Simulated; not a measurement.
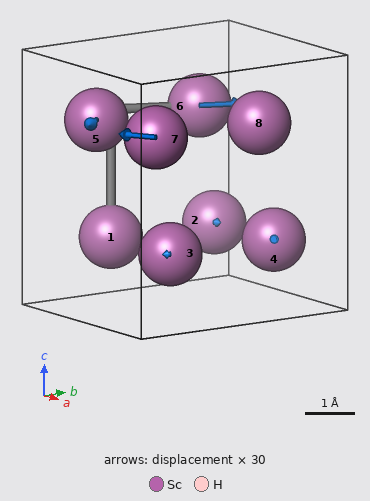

A relaxation of crystalline Sc8H (set up in P-6m2) (coarse preliminary run). The starting structure is drawn; blue arrows show the displacements (the part carried along by the change of the cell is left out), 30 times their true length.

The picture is a ball-and-stick view of the cell of the calculation, seen slightly off an axis.

Case: 1 H put on empty site 2 of 4 host cells, relaxed.

Computed with an electronic-structure code, DFT r2SCAN, scalar-relativistic, plane waves, PAW. Set-up: plane-wave cutoff 500 eV; k-point mesh 3 × 3 × 4; occupations gaussian; smearing width 0.1 eV; no spin polarisation; cell and atoms relaxed; force threshold 0.0325 eV/Å; at most 70 steps.

What happened in the run?

The energy falls by 75.5 meV per cell of the calculation in 3 accepted moves (5 points after the start). Largest force component: 0.26 eV/Å at the start, 0.027 eV/Å at the end. The pressure goes from −1.95 to 0.01 GPa. The line search rejected the trial step at point 1 of the run, counted from 0. At 1 point the geometry stayed and the basis and grid were re-selected for the new cell (energy shift of 4.2 meV per cell of the calculation at most each time). The largest moves relative to the cell, 0.033 Å, are those of Sc atoms. H stays in place. The volume changes by −4.1 %, with a = b 6.760 → 6.720 Å (−0.6 %), c 5.264 → 5.107 Å (−3.0 %). Some distances before and after: Sc–Sc 3.276 → 3.195 Å, H–Sc 2.632 → 2.554 Å, Sc–Sc 3.380 → 3.303 Å, Sc–Sc 3.276 → 3.227 Å. The space group stays P-6m2 (No. 187).

Time and hardware: the r2SCAN cell relaxation behind this (9 atoms in its input) took 71 s of wall time on 2 threads of Arm Neoverse V1, with a peak memory of 0.84 GiB. Launch command: `dft run input.yaml --threads 2 --pin off --max-ram 5120MiB --backend cpu --events-out ev --progress --plain --runs-dir out`. The machine was shared with other jobs. The program was a development build.
